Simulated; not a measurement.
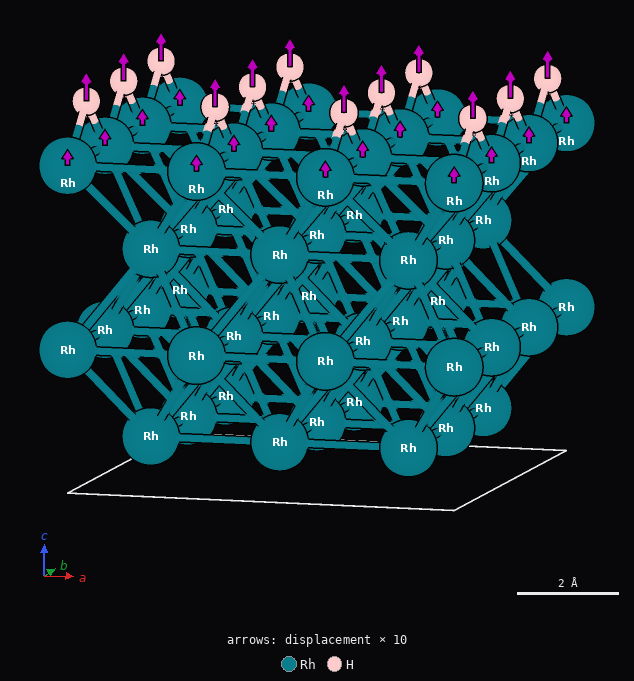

A constrained relaxation of a slab of composition HRh4 (cut from the Fm-3m phase). The starting structure is drawn; purple arrows show the displacements, magnified 10 times.

Style: ball-and-stick. Shown: the 3 × 3 repeat of the cell, outlined in the plane, without the vacuum, slightly off an axis.

Case: H put at a bridge Rh-Rh site. The slab is the (1 0 0) face of Rh with H on it. 2 atoms are held fixed.

Theory: DFT PBEsol, scalar-relativistic, plane waves, PAW. (plane-wave cutoff 420 eV; k-point mesh 11 × 11 × 1; occupations gaussian; smearing width 0.1 eV; no spin polarisation; dipole correction; atoms relaxed in a fixed cell; force threshold 0.03 eV/Å; at most 70 steps)

> Atoms of which element are displaced furthest, and by how much?

Hydrogen: up to 0.061 Å, against 0.035 Å for rhodium.

> What happened in the run?

Over 2 geometry steps the energy falls by 10.2 meV per cell of the calculation. Largest force component left free by the constraints: 0.36 eV/Å at the start, 0.0032 eV/Å at the end. The H atom moves most: 0.061 Å along the normal (+c). Largest moves by element: H 0.061 Å, Rh 0.035 Å. The cell doesn't change. Near-neighbour distances that change, for instance: Rh–Rh 2.621 → 2.650 Å, H–Rh 1.731 → 1.748 Å.

Limits of the set-up: the periodic images lie only 2.7 Å apart, so the values are limited by the cell's size.

Run time: the PBEsol relaxation behind this (5 atoms in its input) needed 2.4 min on one thread of Arm Neoverse V1, with a peak memory of 0.47 GiB. The command was `dft run input.yaml --threads 1 --pin off --max-ram 2560MiB --backend cpu --events-out ev --progress --plain --runs-dir out`. The host was shared, and the program was a development build.
